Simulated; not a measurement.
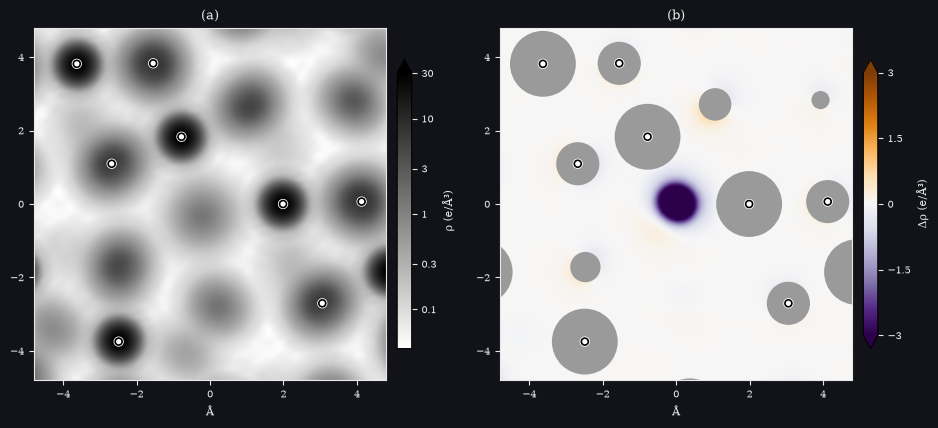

A point defect in MgO2, in a 48-site supercell (relaxed): (a) valence pseudo-density and (b) its difference from the perfect crystal, on a plane through the defect site (centre) and two of its neighbours; periodic copies of the defect may show near the edges. Circles mark nuclei; grey discs cover the cores in (b).

Host space group Pa-3; k mesh 2×2×2, Gaussian smearing of 0.05 eV; spin-polarised. The host cell comes from a database of computed structures, not from a measurement. Periodic copies of the defect are only 8.4 Å apart, so its states may overlap. The defect started at one place with small seeded moments; other sites and spin states weren't tried.

All numbers below come from DFT PBE, scalar-relativistic, plane waves, PAW.

Question: Which defect is it: an oxygen vacancy, interstitial H or interstitial Li?

Answer: An oxygen vacancy: the site holds no atom, and the density that its bonds or shells gave is missing. Counted by group (filled d shells left out), the cell holds 6 valence electrons fewer than the perfect one, and no moment.

Cost: 3 timed runs behind this (inputs of 47 to 48 atoms) took 4.7 s to 4.3 min of wall time each, on 4 threads of Intel Xeon Platinum 8175M (Skylake/Cascade Lake). Launch command: `dft run input.yaml --threads 4 --pin off --max-ram 10240MiB --backend cpu --events-out ev --progress --plain --runs-dir out`. The machines were shared, and the program was a development build.
